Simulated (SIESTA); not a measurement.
System: MgSe (space group Fm-3m).

Computed with SIESTA 5.4.2: DFT in numerical atomic orbitals with pseudopotentials, no spin polarisation; energies at scaled volumes of the given cell, shape and fractions fixed, counted from the fit's minimum, third-order Birch-Murnaghan fit. All runs: no spin polarisation.

```
       setting                                                                     value
        k mesh                                                                     8×8×8
   occupations                                                               Fermi–Dirac
smearing width                                                                   0.05 eV
    potentials  PseudoDojo 0.4 standard, converted to PSML, two zetas on semicore shells
```

Describe the result: the pressure against volume, with one curve for each functional. The cases: PBEsol; PBE; LDA.

The fitted equilibrium volumes, smallest first, are LDA 20.251, PBEsol 20.774, PBE 21.409 Å³/atom. The fitted bulk moduli, smallest first, are PBE 65.3, PBEsol 68.4, LDA 68.9 GPa. For PBEsol, the pressure falls from 6.91 GPa at volume 19.03 Å³/atom to −1.84 GPa at 21.46 Å³/atom, and changes sign near 20.82 Å³/atom. For PBE, the pressure falls from 9.30 GPa at volume 19.03 Å³/atom to 0.06 GPa at 21.46 Å³/atom.

PBEsol:
```csv
volume (Å³/atom),pressure (GPa)
19.03,6.91
19.44,5.08
19.84,3.43
20.25,1.93
20.65,0.53
21.06,-0.76
21.46,-1.84
```

PBE:
```csv
volume (Å³/atom),pressure (GPa)
19.03,9.30
19.44,7.50
19.84,5.75
20.25,4.05
20.65,2.66
21.06,1.34
21.46,0.06
```

LDA:
```csv
volume (Å³/atom),pressure (GPa)
19.03,4.83
19.44,3.09
19.84,1.40
20.25,0.06
20.65,-1.30
21.06,-2.50
21.46,-3.57
```

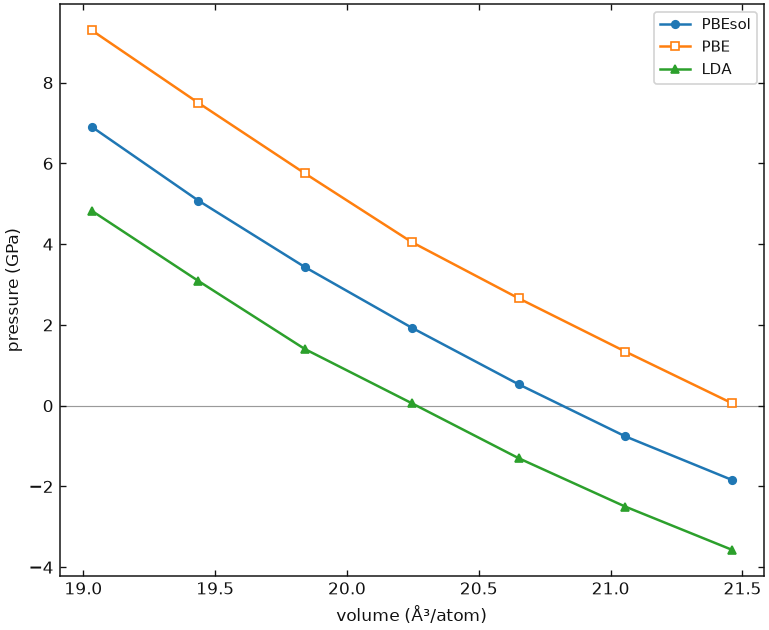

Note: the fit and the printed pressures may not fully agree, or the minimum may lie near the end of the range (PBE); mulliken charges of long orbitals.

Wall times with 2 atoms in the input: LDA single point (7 runs), 17 to 21 s each; PBE single point (7 runs), 21 to 25 s each; PBEsol single point (7 runs), 23 to 29 s each; LDA equation of state, 2.2 min; PBE equation of state, 2.7 min; PBEsol equation of state, 3 min. They ran on one thread of various Arm Neoverse and Intel Xeon processors. The times give a sense of scale, and aren't a controlled comparison. The hosts were shared, so the times are rough.
